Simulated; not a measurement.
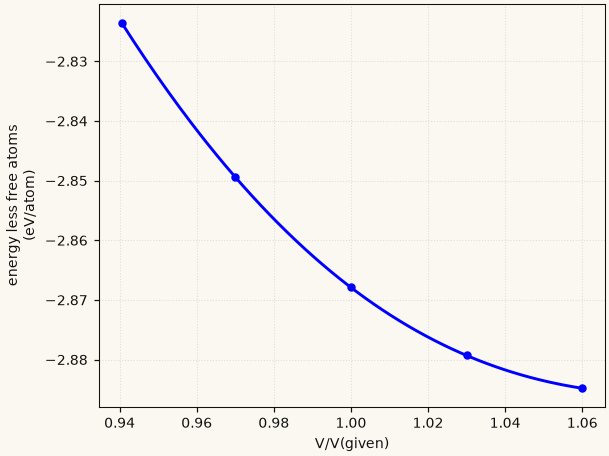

Plotted: energy less free atoms against V/V(given).

Method: periodic Kohn-Sham DFT of a crystal at fixed atoms, scaled to the stated factor times the given cell; pressure positive in compression, energy less spherical unpolarised free atoms. Level: PBE.

**For which of these solids was it computed?**
A. Zn, Fd-3m (No. 227), 24.6 Å³/atom
B. LaP, Fm-3m (No. 225), 27.3 Å³/atom
C. Ga, I4/mmm (No. 139), 17.6 Å³/atom
D. H, Im-3m (No. 229), 3.0 Å³/atom

C, Ga: energy less free atoms from −2.8848 eV/atom to −2.8235 eV/atom. The others give: H, energy less free atoms from −2.1395 eV/atom to −2.1369 eV/atom, V0 2.966 Å³/atom, B0 109 GPa; Zn, energy less free atoms from −0.6385 eV/atom to −0.6328 eV/atom, V0 24.62 Å³/atom, B0 26.5 GPa; LaP, energy less free atoms from −6.6916 eV/atom to −6.6723 eV/atom, V0 27.73 Å³/atom, B0 71.1 GPa.

For Ga, limits of the calculation: the volumes run don't bracket the minimum of the energy, so any equilibrium value is extrapolated; the atomic fractions, and in a volume scan the shape, are frozen while scaling, which makes layered, chain and framework solids too stiff.

For LaP, limits of the calculation: no spin-orbit coupling on heavy atoms.

Cost: 20 timed runs behind this took 3.2 to 47 s of wall time each (median 16 s), on one thread of AMD EPYC 7B13 (Zen 3) or Arm Neoverse V1. Launch command: `dft run input.yaml --threads 1 --pin off --max-ram 2048MiB --backend cpu --events-out ev --progress --plain --runs-dir out`. The hosts were shared, and the program was a development build.
